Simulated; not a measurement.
Rh

Input file:

```
crystal:
  lattice:
    - [0.0, 1.9149890286, 1.9149890286]
    - [1.9149890286, 0.0, 1.9149890286]
    - [1.9149890286, 1.9149890286, 0.0]
  atoms:
    - { symbol: Rh, position: [0.0, 0.0, 0.0] }
basis:
  ecutwfc: 420
kpoints:
  mp_grid: { grid: [18, 18, 18] }
  band_path:
    path:
      - [[0.0, 0.0, 0.0], [0.5, 0.0, 0.5], [0.625, 0.25, 0.625]]
      - [[0.375, 0.375, 0.75], [0.0, 0.0, 0.0], [0.5, 0.5, 0.5], [0.5, 0.25, 0.75], [0.5, 0.0, 0.5]]
    npoints: 14
hamiltonian:
  xc: pbe
scf:
  occupations: { method: gaussian, width: 0.1 }
  n_extra_bands: 6
output:
  forces: true
  stress: true
  eigenvalues: true
  populations: true
  dos: { projected: true, de: 0.02, nscf_kmesh: { grid: [27, 27, 27] } }
  bader: true
  write_density: true
  write_potential: true
  elf: true
  volumetric_format: npy
```

Command:

```sh
dft run input.yaml --threads 1 --pin off --max-ram 2560MiB --backend cpu --events-out ev --progress --plain --runs-dir out
```

Below, planes, directions and counts refer to the conventional cell (a = 3.83 Å, b = 3.83 Å, c = 3.83 Å, α = 90.00°, β = 90.00°, γ = 90.00°).

Space group Fm-3m; computed without spin polarisation.

Method: DFT PBE, scalar-relativistic, plane waves, PAW.

What will maps of the valence pseudo-density and electron localisation function show?

Answer. Rh–Rh (2.71 Å): ρ is about 0.35 e/Å³ halfway; the ELF is about 0.25 at the midpoint: no shared electron pair shows on this line.

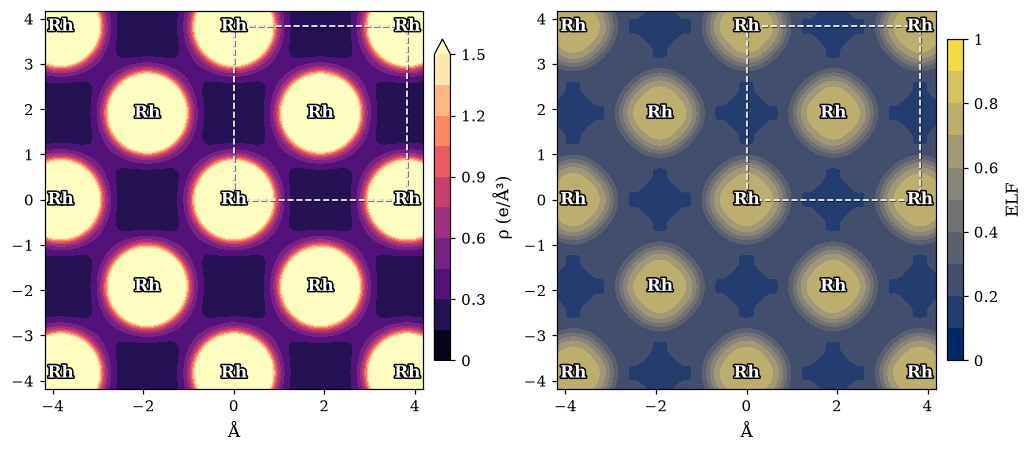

Computed valence pseudo-density and electron localisation function on the (010) plane of the conventional cell, in this order. 

Core electrons are frozen (PAW), and the valence fields are smoothed inside the atomic spheres.

A run of the PBE single point behind this took 17 s on one thread of Intel Xeon Platinum 8259CL (Skylake/Cascade Lake). The host was shared with other jobs. The program was a development build.
